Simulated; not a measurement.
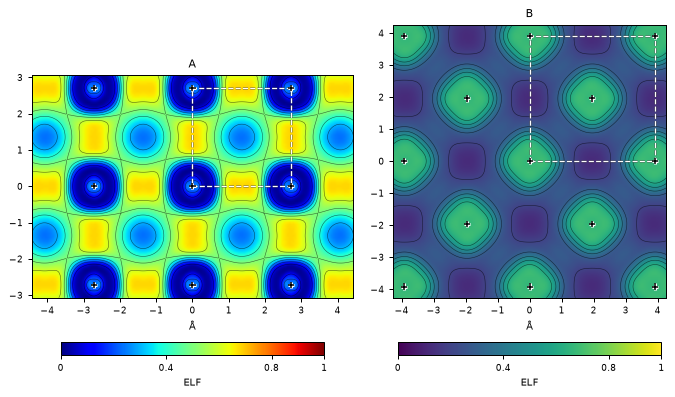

The ELF of 2 systems, each on a plane through atoms (crosses mark nuclei in the plane).

The calculation used DFT PBE, scalar-relativistic, plane waves, PAW.

System 1: Pt, the (100) plane of the conventional cell. Space group Fm-3m; computed pressure about 12 GPa in this cell.

```yaml
crystal:
  lattice:
    - [3.91580, 0.00000, 0.00000]
    - [0.00000, 3.91580, 0.00000]
    - [0.00000, 0.00000, 3.91580]
  atoms:
    - { symbol: Pt, position: [0.00000, 0.00000, 0.00000] }
    - { symbol: Pt, position: [0.50000, 0.50000, 0.00000] }
    - { symbol: Pt, position: [0.50000, 0.00000, 0.50000] }
    - { symbol: Pt, position: [0.00000, 0.50000, 0.50000] }
```

System 2: Al, the (001) plane of the conventional cell. Space group I4/mmm; changed on purpose from its base cell (strain -0.050 along x and y, +0.025 along z, atoms carried along); computed pressure about 7 GPa in this cell; computed without spin polarisation.

```xyz
2
Lattice="1.9228 -1.9228 0.0000 1.9228 1.9228 0.0000 0.0000 0.0000 4.1492" Properties=species:S:1:pos:R:3 pbc="T T T"
Al    0.0000    0.0000    0.0000
Al    1.9228    0.0000    2.0746
```

**Which map belongs to which system?**

Panel A is system 2, Al: the plane holds Al. Al–Al (2.72 Å): the ELF peaks at about 0.70 between the atoms. Panel B is system 1, Pt: the plane holds Pt. Pt–Pt (2.77 Å): the ELF is about 0.30 at the midpoint: no shared electron pair shows on this line.

Of two timed runs behind this (PBE single point), the shorter took 5.9 s of wall time and the longer 6.1 s, on one thread of Arm Neoverse V1. Launch command: `dft run input.yaml --threads 1 --pin off --max-ram 2560MiB --backend cpu --events-out ev --progress --plain --runs-dir out`. The hosts were shared with other jobs. The program was a development build.
